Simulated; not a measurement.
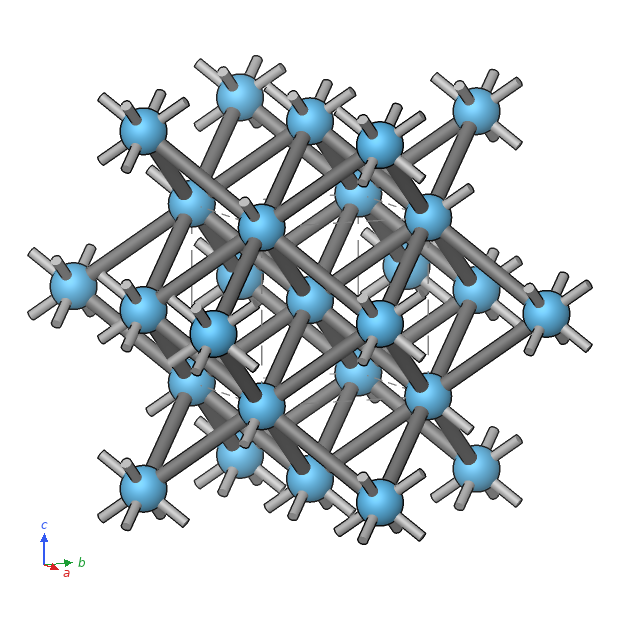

A cut-out of a periodic net derived from a crystal structure. Nodes are coloured by topological kind. Edges to nodes outside the piece are drawn as stubs.

What net is this?

Answer. A uninodal 8-connected, three-periodic net. It is the bcu net, known from CsCl and the body-centred cubic metals.

Give point symbol and coordination sequence.

Answer. 4^24.6^4, sequence 8, 26, 56, 98.

The net was derived as follows. AlPt (space group Pm-3m, No. 221): the input geometry of an electronic-structure calculation (not necessarily at equilibrium). Bonds are taken as Al–Pt below 3 Å. Atoms with one bond or none are removed and atoms with two bonds are replaced by edges, until no such atom is left. Al and Pt are 8-connected nodes.

Cost: the LDA single point behind this (2 atoms in its input) needed 4.4 s of wall time on one thread (processor not recorded). The program was a development build.
